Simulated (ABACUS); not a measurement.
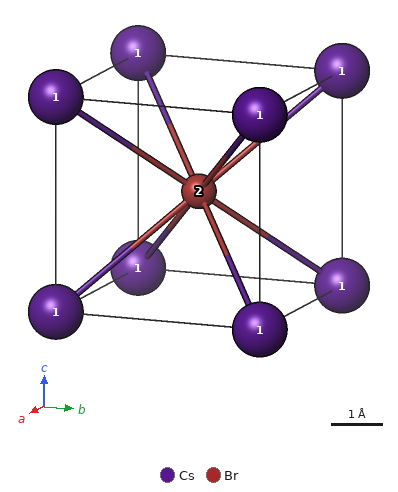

Figure 1. The structure as given in the input (ball-and-stick view of the cell of the calculation, seen slightly off an axis; atoms are numbered from 1 in the order of the input).

**Run report: CsBr, band-structure run**

The run: band-structure run of CsBr (Pm-3m, 2 atoms in the cell). Method and program: Kohn-Sham DFT of a periodic cell, r2SCAN, SG15 ONCV 1.2 PBE, no spin polarisation (ABACUS 3.10.1).

The structure derives from a Materials Project entry. It belongs to a series of runs on one base structure; here: bands on the converged density.

**The input**
```
INPUT_PARAMETERS
suffix              CsBr
calculation         nscf
basis_type          pw
pseudo_dir          ./
symmetry            -1
dft_functional      MGGA_X_R2SCAN+MGGA_C_R2SCAN
ecutwfc             69.0
pseudo_rcut         10
nspin               1
nbands              18
ks_solver           dav
smearing_method     fd
smearing_sigma      0.00367493
scf_thr             1e-08
scf_nmax            100
mixing_type         broyden
mixing_beta         0.7
mixing_tau          1
init_chg            file
pw_diag_thr         1e-07
out_band            1
kpar                4
```

**File STRU**
```
ATOMIC_SPECIES
Cs 132.9055 Cs_ONCV_PBE-1.2.upf
Br 79.9040 Br_ONCV_PBE-1.2.upf

LATTICE_CONSTANT
1.8897261246

LATTICE_VECTORS
4.3256222200 0.0000000000 0.0000000000
0.0000000000 4.3256222200 0.0000000000
0.0000000000 0.0000000000 4.3256222200

ATOMIC_POSITIONS
Direct

Cs
0.0
1
0.0000000000 0.0000000000 0.0000000000 1 1 1

Br
0.0
1
0.5000000000 0.5000000000 0.5000000000 1 1 1
```

**File KPT**
```
K_POINTS
8
Line
0.00000000 0.00000000 0.00000000 10 // G
0.00000000 0.50000000 0.00000000 10 // X
0.50000000 0.50000000 0.00000000 10 // M
0.00000000 0.00000000 0.00000000 10 // G
0.50000000 0.50000000 0.50000000 10 // R
0.00000000 0.50000000 0.00000000 1 // X
0.50000000 0.50000000 0.00000000 10 // M
0.50000000 0.50000000 0.50000000 1 // R
```

Hardware: 4 threads of Intel Xeon (Granite Rapids), 16 GiB of memory available, shared host.

Launched with:
```bash
OMP_NUM_THREADS=1 mpirun -np 4 abacus > log
```

**The program's output**
```
ABACUS v3.10.1

               Atomic-orbital Based Ab-initio Computation at UStc

 ------------------------------------------------------------------------------------

 READING GENERAL INFORMATION
                           global_out_dir = OUT.CsBr/
                           global_in_card = INPUT
                               pseudo_dir = ./
                              orbital_dir =
                                    DSIZE = 4
                                    GSIZE = 1

 READING UNITCELL INFORMATION
                                    ntype = 2
                  lattice constant (Bohr) = 1.88973
              lattice constant (Angstrom) = 1

 READING ATOM TYPE 1
                               atom label = Cs
                      L=0, number of zeta = 1
                      L=1, number of zeta = 1
                      L=2, number of zeta = 1
             number of atom for this type = 1

 READING ATOM TYPE 2
                               atom label = Br
                      L=0, number of zeta = 1
                      L=1, number of zeta = 1
                      L=2, number of zeta = 1
             number of atom for this type = 1

                        TOTAL ATOM NUMBER = 2
DIRECT COORDINATES
    atom                   x                   y                   z     mag                  vx                  vy                  vz
taud_Cs1            0.0000000000        0.0000000000        0.0000000000  0.0000        0.0000000000        0.0000000000        0.0000000000
taud_Br1            0.5000000000        0.5000000000        0.5000000000  0.0000        0.0000000000        0.0000000000        0.0000000000

                          Volume (Bohr^3) = 546.188
                             Volume (A^3) = 80.9367

 Lattice vectors: (Cartesian coordinate: in unit of a_0)
             +4.32562                  +0                  +0
                   +0            +4.32562                  +0
                   +0                  +0            +4.32562
 Reciprocal vectors: (Cartesian coordinate: in unit of 2 pi/a_0)
            +0.231181                  -0                  +0
                   -0           +0.231181                  -0
                   +0                  -0           +0.231181
 The esolver type has been set to : ksdft_pw

                PAO radial cut off (Bohr) = 10

 Read in pseudopotential file is Cs_ONCV_PBE-1.2.upf
                     pseudopotential type = NC
          exchange-correlation functional = PBE
                 nonlocal core correction = 0
                        valence electrons = 9
                                     lmax = 2
                           number of zeta = 0
                     number of projectors = 6
                           L of projector = 0
                           L of projector = 0
                           L of projector = 1
                           L of projector = 1
                           L of projector = 2
                           L of projector = 2
 XC functional updated to : MGGA_X_R2SCAN+MGGA_C_R2SCAN
          exchange-correlation functional = MGGA_X_R2SCAN+MGGA_C_R2SCAN
                PAO radial cut off (Bohr) = 10

 Read in pseudopotential file is Br_ONCV_PBE-1.2.upf
                     pseudopotential type = NC
          exchange-correlation functional = PBE
                 nonlocal core correction = 0
                        valence electrons = 7
                                     lmax = 2
                           number of zeta = 0
                     number of projectors = 6
                           L of projector = 0
                           L of projector = 0
                           L of projector = 1
                           L of projector = 1
                           L of projector = 2
                           L of projector = 2
 XC functional updated to : MGGA_X_R2SCAN+MGGA_C_R2SCAN
          exchange-correlation functional = MGGA_X_R2SCAN+MGGA_C_R2SCAN
     initial pseudo atomic orbital number = 0

 SETUP THE ELECTRONS NUMBER
            electron number of element Cs = 9
      total electron number of element Cs = 9
            electron number of element Br = 7
      total electron number of element Br = 7
            AUTOSET number of electrons:  = 16
                           occupied bands = 8
                                   NBANDS = 18
                                   NLOCAL = 18

%%%%%%%%%%%%%%%%%%%%%%%%%%%%%%%%%%%%%%%%%%%%%%%%%%%%%%%%%%%%%%%%%%%%%%%%%%%%%%%%%%%%%%%%%%%%%%%%%%%%%%%%%%
 Warning: the number of valence electrons in pseudopotential > 1 for Cs: [Xe] 6s1
 Pseudopotentials with additional electrons can yield (more) accurate outcomes, but may be less efficient.
 If you're confident that your chosen pseudopotential is appropriate, you can safely ignore this warning.
%%%%%%%%%%%%%%%%%%%%%%%%%%%%%%%%%%%%%%%%%%%%%%%%%%%%%%%%%%%%%%%%%%%%%%%%%%%%%%%%%%%%%%%%%%%%%%%%%%%%%%%%%%

 SETUP THE PLANE WAVE BASIS
 energy cutoff for charge/potential (unit:Ry) = 276
            fft grid for charge/potential = [ 45, 45, 45 ]
                        fft grid division = [ 1, 1, 1 ]
        big fft grid for charge/potential = [ 45, 45, 45 ]
                                     nbxx = 91125
                                     nrxx = 91125

 SETUP PLANE WAVES FOR CHARGE/POTENTIAL
                    number of plane waves = 42379
                         number of sticks = 1473

 PARALLEL PW FOR CHARGE/POTENTIAL
     PROC   COLUMNS(POT)             PW
        1           1473          42379
 --------------- sum -------------------
        1           1473          42379
                            number of |g| = 392
                                  max |g| = 24.9586
                                  min |g| = 0

----------- Double Check Mixing Parameters Begin ------------
mixing_type: broyden
mixing_beta: 0.7
mixing_gg0: 1
mixing_gg0_min: 0.1
mixing_ndim: 8
----------- Double Check Mixing Parameters End ------------

 SETUP K-POINTS
                                    nspin = 1
                                   nkstot = 62
K-POINTS DIRECT COORDINATES
 KPOINTS    DIRECT_X    DIRECT_Y    DIRECT_Z  WEIGHT
       1  0.00000000  0.00000000  0.00000000  1.0000
       2  0.00000000  0.05000000  0.00000000  1.0000
       3  0.00000000  0.10000000  0.00000000  1.0000
       4  0.00000000  0.15000000  0.00000000  1.0000
       5  0.00000000  0.20000000  0.00000000  1.0000
       6  0.00000000  0.25000000  0.00000000  1.0000
       7  0.00000000  0.30000000  0.00000000  1.0000
       8  0.00000000  0.35000000  0.00000000  1.0000
       9  0.00000000  0.40000000  0.00000000  1.0000
      10  0.00000000  0.45000000  0.00000000  1.0000
      11  0.00000000  0.50000000  0.00000000  1.0000
      12  0.05000000  0.50000000  0.00000000  1.0000
      13  0.10000000  0.50000000  0.00000000  1.0000
      14  0.15000000  0.50000000  0.00000000  1.0000
      15  0.20000000  0.50000000  0.00000000  1.0000
      16  0.25000000  0.50000000  0.00000000  1.0000
      17  0.30000000  0.50000000  0.00000000  1.0000
      18  0.35000000  0.50000000  0.00000000  1.0000
      19  0.40000000  0.50000000  0.00000000  1.0000
      20  0.45000000  0.50000000  0.00000000  1.0000
      21  0.50000000  0.50000000  0.00000000  1.0000
      22  0.45000000  0.45000000  0.00000000  1.0000
      23  0.40000000  0.40000000  0.00000000  1.0000
      24  0.35000000  0.35000000  0.00000000  1.0000
      25  0.30000000  0.30000000  0.00000000  1.0000
      26  0.25000000  0.25000000  0.00000000  1.0000
      27  0.20000000  0.20000000  0.00000000  1.0000
      28  0.15000000  0.15000000  0.00000000  1.0000
      29  0.10000000  0.10000000  0.00000000  1.0000
      30  0.05000000  0.05000000  0.00000000  1.0000
[... 32 further k points ...]

           k-point number in this process = 16
       minimum distributed K point number = 15

[... K-POINTS CARTESIAN COORDINATES: 16 rows ...]

[... K-POINTS DIRECT COORDINATES: 16 rows ...]

 SETUP PLANE WAVES FOR WAVE FUNCTIONS
     energy cutoff for wavefunc (unit:Ry) = 69
              fft grid for wave functions = [ 45, 45, 45 ]
                    number of plane waves = 6187
                         number of sticks = 405

 PARALLEL PW FOR WAVE FUNCTIONS
     PROC   COLUMNS(POT)             PW
        1            405           6187
 --------------- sum -------------------
        1            405           6187

 SETUP NONLOCAL PSEUDOPOTENTIALS IN PLANE WAVE BASIS
 Cs non-local projectors:
 projector 1 L=0
 projector 2 L=0
 projector 3 L=1
 projector 4 L=1
 projector 5 L=2
 projector 6 L=2
 Br non-local projectors:
 projector 1 L=0
 projector 2 L=0
 projector 3 L=1
 projector 4 L=1
 projector 5 L=2
 projector 6 L=2
      TOTAL NUMBER OF NONLOCAL PROJECTORS = 36

 Init Non-Local PseudoPotential table :
 Init Non-Local-Pseudopotential done.

                                     npwx = 5306

 -------------------------------------------
 NONSELF-CONSISTENT
 -------------------------------------------
                                 init_chg = file
 try to read charge from file
 Read in the charge density: OUT.CsBr//CsBr-CHARGE-DENSITY.restart
 try to read kinetic energy density from file
 Read in the kinetic energy density: OUT.CsBr//CsBr-TAU-DENSITY.restart

 PW ALGORITHM --------------- ION=   1  ELEC=   1--------------------------------

 k(1/62) Iter steps (avg)=29 threshold=1e-07

 k(2/62) Iter steps (avg)=46 threshold=1e-07
 k(3/62) Iter steps (avg)=31 threshold=1e-07

 k(4/62) Iter steps (avg)=25 threshold=1e-07
 k(5/62) Iter steps (avg)=23 threshold=1e-07
 k(6/62) Iter steps (avg)=24 threshold=1e-07
 k(7/62) Iter steps (avg)=22 threshold=1e-07
 k(8/62) Iter steps (avg)=22 threshold=1e-07
 k(9/62) Iter steps (avg)=21 threshold=1e-07

 k(10/62) Iter steps (avg)=22 threshold=1e-07
 k(11/62) Iter steps (avg)=24 threshold=1e-07

 k(12/62) Iter steps (avg)=21 threshold=1e-07
 k(13/62) Iter steps (avg)=22 threshold=1e-07
 k(14/62) Iter steps (avg)=23 threshold=1e-07
 k(15/62) Iter steps (avg)=25 threshold=1e-07
 k(16/62) Iter steps (avg)=25 threshold=1e-07
[... levels at 16 k points of this process ...]

 Density error is 0.00000000000
                          Error Threshold = 1.00000000000e-07
----------------------------------------------------------
     Energy           Rydberg                 eV
----------------------------------------------------------
 E_KohnSham     -67.6947840435       -921.0347878706
 E_KS(sigma->0) -67.6947840435       -921.0347878706
 E_Harris       -67.6947840435       -921.0347878706
 E_band         -5.0960524997        -69.3353513032
 E_one_elec     -7.6159396829        -103.6201753116
 E_Hartree      9.1776644681         124.8685310983
 E_xc           -11.7719562575       -160.1656817084
 E_Ewald        -57.4845525712       -782.1174619489
 E_entropy(-TS) 0.0000000000         0.0000000000
 E_descf        0.0000000000         0.0000000000
 E_exx          0.0000000000         0.0000000000
 E_Fermi        0.3516371738         4.7842691928
----------------------------------------------------------

 charge density convergence is achieved
 final etot is -921.03478787 eV
 EFERMI = 4.7842691928 eV

 STATE ENERGY(eV) AND OCCUPATIONS    NSPIN == 1
 1/16 kpoint (Cartesian) = 0.0000 0.0000 0.0000 (5257 pws)
       1       -17.9381      0.0322581
       2       -10.3466      0.0322581
       3       -4.02238      0.0322581
       4       -4.02238      0.0322581
       5       -4.02238      0.0322581
       6        2.55480      0.0322581
       7        2.55480      0.0322581
       8        2.55480      0.0322581
       9        7.59759    1.18145e-26
      10        7.94953    1.03632e-29
      11        7.94953    1.03632e-29
      12        12.2784    2.60456e-67
      13        12.2784    2.60456e-67
      14        12.2784    2.60456e-67
      15        15.2077        0.00000
      16        15.2077        0.00000
      17        17.4393        0.00000
      18        17.4393        0.00000

 2/16 kpoint (Cartesian) = 0.0000 0.011559 0.0000 (5285 pws)
       1       -17.9369      0.0322581
       2       -10.3468      0.0322581
       3       -4.03235      0.0322581
       4       -4.02007      0.0322581
       5       -4.02007      0.0322581
       6        2.51407      0.0322581
       7        2.55044      0.0322581
       8        2.55044      0.0322581
       9        7.66098    3.32554e-27
      10        7.96585    7.47774e-30
      11        8.00680    3.29682e-30
      12        12.2601    3.75297e-67
      13        12.2601    3.75297e-67
      14        12.2916    1.99752e-67
      15        15.0002        0.00000
      16        15.2441        0.00000
      17        17.4379        0.00000
      18        17.4379        0.00000

 3/16 kpoint (Cartesian) = 0.0000 0.023118 0.0000 (5277 pws)
       1       -17.9335      0.0322581
       2       -10.3474      0.0322581
       3       -4.06092      0.0322581
       4       -4.01334      0.0322581
       5       -4.01334      0.0322581
       6        2.40039      0.0322581
       7        2.53772      0.0322581
       8        2.53772      0.0322581
       9        7.84298    8.72926e-29
      10        8.01447    2.82802e-30
      11        8.17472    1.14704e-31
      12        12.2112    9.98137e-67
      13        12.2112    9.98137e-67
      14        12.3310    9.09845e-68
      15        14.5363    6.35834e-87
      16        15.3510        0.00000
      17        16.9686        0.00000
      18        16.9686        0.00000

 4/16 kpoint (Cartesian) = 0.0000 0.034677 0.0000 (5293 pws)
       1       -17.9281      0.0322581
       2       -10.3483      0.0322581
       3       -4.10445      0.0322581
       4       -4.00279      0.0322581
       5       -4.00279      0.0322581
       6        2.23483      0.0322581
       7        2.51776      0.0322581
       8        2.51776      0.0322581
       9        8.09425    5.73474e-31
      10        8.12346    3.19737e-31
      11        8.44169    5.50418e-34
      12        12.1461    3.66925e-66
      13        12.1461    3.66925e-66
      14        12.3948    2.53774e-68
      15        13.9960    3.13474e-82
      16        15.5177        0.00000
      17        16.4205        0.00000
      18        16.4205        0.00000

 5/16 kpoint (Cartesian) = 0.0000 0.046236 0.0000 (5258 pws)
       1       -17.9212      0.0322581
       2       -10.3496      0.0322581
       3       -4.15769      0.0322581
       4       -3.98941      0.0322581
       5       -3.98941      0.0322581
       6        2.04246      0.0322581
       7        2.49232      0.0322581
       8        2.49232      0.0322581
       9        8.20304    6.50950e-32
      10        8.47733    2.69839e-34
      11        8.78969    5.22429e-37
      12        12.0813    1.34134e-65
      13        12.0813    1.34134e-65
      14        12.4803    4.58525e-69
      15        13.4522    1.66070e-77
      16        15.7005        0.00000
      17        15.8963        0.00000
      18        15.8963        0.00000

 6/16 kpoint (Cartesian) = 0.0000 0.057795 0.0000 (5270 pws)
       1       -17.9137      0.0322581
       2       -10.3512      0.0322581
       3       -4.21470      0.0322581
       4       -3.97445      0.0322581
       5       -3.97445      0.0322581
       6        1.84602      0.0322581
       7        2.46376      0.0322581
       8        2.46376      0.0322581
       9        8.33708    4.45944e-33
      10        8.87668    9.17084e-38
      11        9.19716    1.50917e-40
      12        12.0300    3.74452e-65
      13        12.0300    3.74452e-65
      14        12.5831    5.87638e-70
      15        12.9344    5.21450e-73
      16        15.4173        0.00000
      17        15.4173        0.00000
      18        15.7326        0.00000

[... levels at 10 further k points ...]

 --------------------------------------------
 !FINAL_ETOT_IS -921.0347878706139 eV
 --------------------------------------------

 Output bands in file: OUT.CsBr/BANDS_1.dat
```

**Standard output**
```
ABACUS v3.10.1

               Atomic-orbital Based Ab-initio Computation at UStc

 dft_functional readin is: MGGA_X_R2SCAN+MGGA_C_R2SCAN
 dft_functional in pseudopot file is: PBE
 Please make sure this is what you need
 dft_functional readin is: MGGA_X_R2SCAN+MGGA_C_R2SCAN
 dft_functional in pseudopot file is: PBE
 Please make sure this is what you need

%%%%%%%%%%%%%%%%%%%%%%%%%%%%%%%%%%%%%%%%%%%%%%%%%%%%%%%%%%%%%%%%%%%%%%%%%%%%%%%%%%%%%%%%%%%%%%%%%%%%%%%%%
 Warning: the number of valence electrons in pseudopotential > 1 for Cs: [Xe] 6s1
 Pseudopotentials with additional electrons can yield (more) accurate outcomes, but may be less efficient.
 If you're confident that your chosen pseudopotential is appropriate, you can safely ignore this warning.
%%%%%%%%%%%%%%%%%%%%%%%%%%%%%%%%%%%%%%%%%%%%%%%%%%%%%%%%%%%%%%%%%%%%%%%%%%%%%%%%%%%%%%%%%%%%%%%%%%%%%%%%%

 UNIFORM GRID DIM        : 45 * 45 * 45
 UNIFORM GRID DIM(BIG)   : 45 * 45 * 45
func,idMGGA_X_R2SCAN 497
func,idMGGA_C_R2SCAN 498
 ---------------------------------------------------------
 ---------------------------------------------------------
 SPIN    KPOINTS         PROCESSORS  THREADS
 1       62              4           4
 ---------------------------------------------------------
 Use plane wave basis
 ---------------------------------------------------------
 ELEMENT NATOM       XC
 Cs      1
 Br      1
 ---------------------------------------------------------
 Initial plane wave basis and FFT box
 ---------------------------------------------------------
 -------------------------------------------
 NONSELF-CONSISTENT :
 -------------------------------------------
 START CHARGE      : file
 ITER       ETOT/eV          EDIFF/eV         DRHO         DKIN     TIME/s
 DA1     -9.21034788e+02   0.00000000e+00   0.0000e+00   0.0000e+00  27.08
```

**Key numbers**

```json
{"quantity": "outcome", "value": "converged"}
{"quantity": "space group (tolerance 0.01 Å)", "value": "Pm-3m (221)"}
{"quantity": "electrons treated", "value": "16"}
{"quantity": "Fermi energy of the self-consistent step", "value": "4.571 eV"}
{"quantity": "gap on the band path", "value": "5.04 eV"}
{"quantity": "wall time", "value": "28 s (CPU time 1.8 min)"}
{"quantity": "peak memory", "value": "0.48 GiB"}
```
